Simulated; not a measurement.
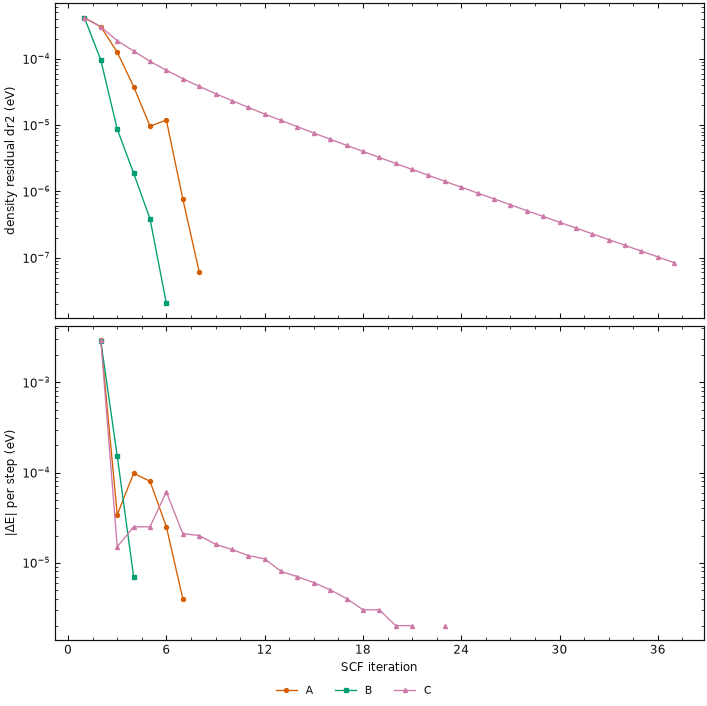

The same cell was run with different SCF settings; each curve is one run.
- system: RbLaS₂ (R-3m, 4 atoms in the cell)
- method: DFT, PBE, PAW, plane waves, scalar-relativistic; cutoff 420 eV, 5×5×5 k-mesh, Gaussian smearing of 0.1 eV
All start from atomic densities corrected by a trained network.

A: Broyden, beta 0.1, history 4, no preconditioner
B: default SCF settings
C: linear mixing, beta 0.1, no preconditioner

Which runs converged, and in how many iterations?

Run B converged in 6 iterations. Run A converged in 8 iterations. Run C converged in 37 iterations.

Which is quickest by iteration count?

Run B (default SCF settings), with 6 against 8 for the next.

The converged runs agree in energy within 1 meV per atom.

Run times: 3 timed runs behind this (inputs of 4 atoms) took 3.2 to 7.3 s of wall time each, on 2 threads (processor not recorded). The program was a development build.
